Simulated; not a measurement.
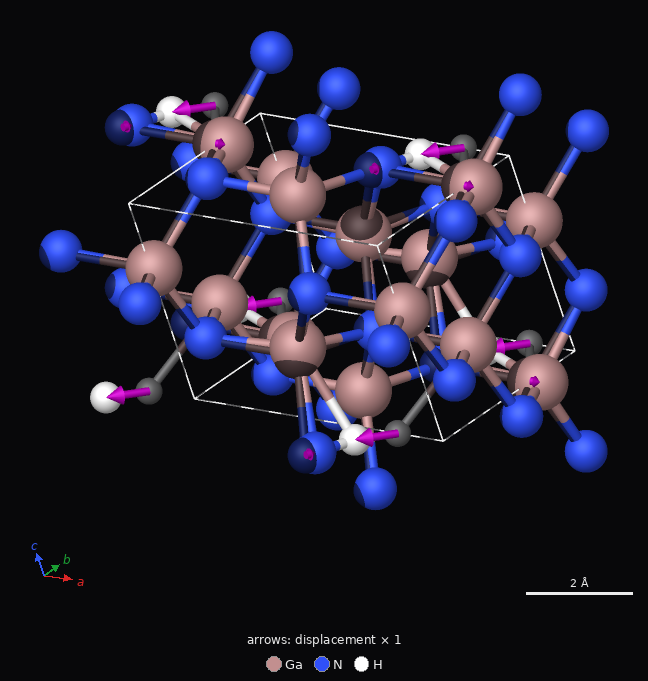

A relaxation of a defect cell of composition Ga6HN6 (cell charge +1). The starting structure is drawn faded, the final one solid; purple arrows show the displacements, at their true length.

A ball-and-stick model of the cell of the calculation, seen slightly off an axis.

Case: H interstitial, charge +1, atoms relaxed.

The calculation used an electronic-structure code, DFT PBE, scalar-relativistic, plane waves, PAW.

The input:
```yaml
crystal:
  lattice:
    - [0.0, 0.0, -5.2431684262]
    - [4.827556226, 2.7871908866, 0.0]
    - [1.0e-10, -5.5743817732, 0.0]
  atoms:
    - { symbol: Ga, position: [0.5008651352, 0.6666666667, 0.6666666667] }
    - { symbol: Ga, position: [0.5008651352, 0.3333333333, 0.0] }
    - { symbol: Ga, position: [0.5008651352, 1.0, 0.3333333333] }
    - { symbol: Ga, position: [0.0008651352, 0.3333333333, 0.3333333333] }
    - { symbol: Ga, position: [0.0008651352, 0.0, 0.6666666667] }
    - { symbol: Ga, position: [0.0008651352, 0.6666666667, 0.0] }
    - { symbol: "N", position: [0.1241348648, 0.6666666667, 0.6666666667] }
    - { symbol: "N", position: [0.1241348648, 0.3333333333, 0.0] }
    - { symbol: "N", position: [0.1241348648, 1.0, 0.3333333333] }
    - { symbol: "N", position: [0.6241348648, 0.3333333333, 0.3333333333] }
    - { symbol: "N", position: [0.6241348648, 0.0, 0.6666666667] }
    - { symbol: "N", position: [0.6241348648, 0.6666666667, 0.0] }
    - { symbol: H, position: [0.8236553072, -0.0097627211, 0.0056351957] }
total_charge: 1
basis:
  ecutwfc: 420
  xc_grid: 2
kpoints:
  mp_grid: { grid: [3, 3, 3], shift: [0.0, 0.0, 0.0] }
hamiltonian:
  xc: pbe
scf:
  occupations: { method: gaussian, width: 0.02 }
output:
  forces: true
  stress: false
  eigenvalues: true
  write_density: true
  write_potential: true
  elf: true
  volumetric_format: npy
relax:
  adjacent_minimum: "off"
  f_tol: 0.02
  max_steps: 60
```

Launched with:
```bash
dft run input.yaml --threads 4 --pin off --max-ram 10240MiB --backend cpu --events-out ev --progress --plain --runs-dir out
```

Question: Atoms of which element are displaced furthest, and by how much?

Answer: Hydrogen: up to 0.86 Å, against 0.21 Å for nitrogen.

Question: What happened in the run?

Answer: The largest move is that of H13, 0.86 Å along [−1 −1 0]. By element the largest moves are H 0.86 Å, N 0.21 Å, Ga 0.19 Å. The lattice vectors keep their values. Some distances before and after: N12–H13 2.072 → 1.043 Å, Ga4–H13 2.089 → 2.798 Å, Ga3–H13 2.471 → 2.061 Å, Ga2–N12 1.967 → 2.195 Å. New near contacts form, among them: N12–H13 (2.07 → 1.04 Å). Among the angles between lasting bonds that change: N10–Ga3–N12 109.8° → 100.0°, N7–Ga6–N12 109.2° → 101.9°, Ga2–N12–Ga6 109.2° → 103.8°. After 10 accepted moves (13 points after the start) the energy has fallen by 2.540 eV per cell of the calculation. The largest force component goes from 0.56 to 0.0095 eV/Å. The line search rejected the trial step at point 7 of the run, counted from 0. 2 steps only repeated the SCF at the same geometry. Cost: 86 s on 4 threads of Arm Neoverse V1 (shared host), peak memory 0.57 GiB.

Limits of the set-up: the periodic images lie only 5.2 Å apart, so the values are limited by the cell's size; the cell is charged, on a uniform background, and energies carry no finite-size correction.
